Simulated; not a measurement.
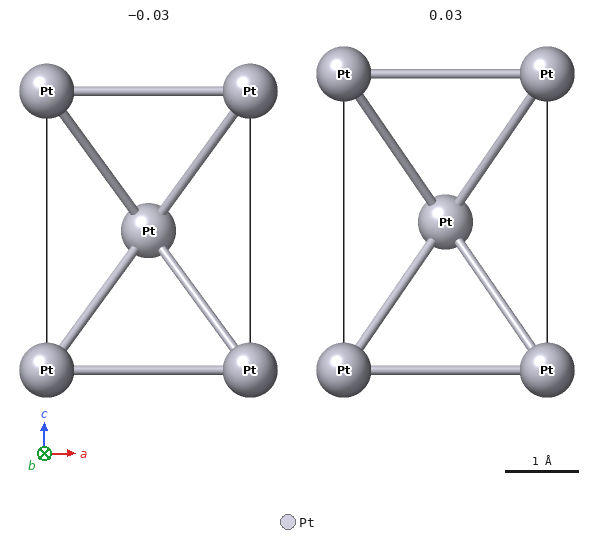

A crystal of Pt (set up in Fm-3m), under strain along c alone (the other axes held, atoms fixed by symmetry), with energies (extrapolated to zero smearing) counted from the relaxed crystal, which is the row at zero; the cubic crystal is set up in a tetragonal cell with a = a(cubic)/√2 and c = a(cubic). The picture shows the first and the last member. A ball-and-stick model of the cell of the calculation, seen along the b axis.

Computed with an electronic-structure code: DFT r2SCAN, scalar-relativistic, plane waves, PAW. (plane-wave cutoff 500 eV; k-point mesh 18 × 18 × 14; occupations gaussian; smearing width 0.1 eV; no spin polarisation)

| strain | energy (meV/atom) | a (Å) | c (Å) |
| --- | --- | --- | --- |
| −0.03 | 14.52 | 2.786 | 3.822 |
| −0.02 | 6.26 | 2.786 | 3.861 |
| −0.01 | ? | ? | ? |
| 0.0 | 0.00 | 2.786 | 3.940 |
| 0.01 | 1.53 | 2.786 | 3.980 |
| 0.02 | 5.95 | 2.786 | 4.019 |
| 0.03 | 13.11 | 2.786 | 4.058 |

> Fill in the missing row.

A parabola through three neighbouring rows (−0.03, −0.02, 0.0) gives, with Lagrange weights, (−0.3333)(14.52) + (1.0000)(6.26) + (0.3333)(0.00) = 1.42 meV/atom. The calculation gives 1.50 meV/atom (a = 2.786 Å, c = 3.901 Å). The estimate is 0.08 meV/atom too low. From the first member to the last: Pt–Pt 2.745 → 2.828 Å.

The whole series:

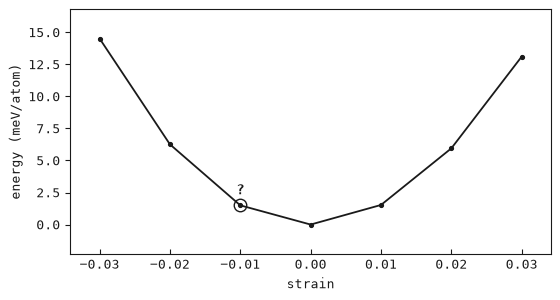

Each member starts from this one structure; whether another phase lies lower wasn't checked.

Time and hardware: 7 of the runs behind this (r2SCAN single point; inputs of 2 atoms) needed 22 to 45 s of wall time each (median 35 s), on one thread of AMD EPYC 7R43 (Zen 3) or Arm Neoverse V1. Launch command: `dft run input.yaml --threads 1 --pin off --max-ram 2560MiB --backend cpu --events-out ev --progress --plain --runs-dir out`. The hosts were shared, and the program was a development build.
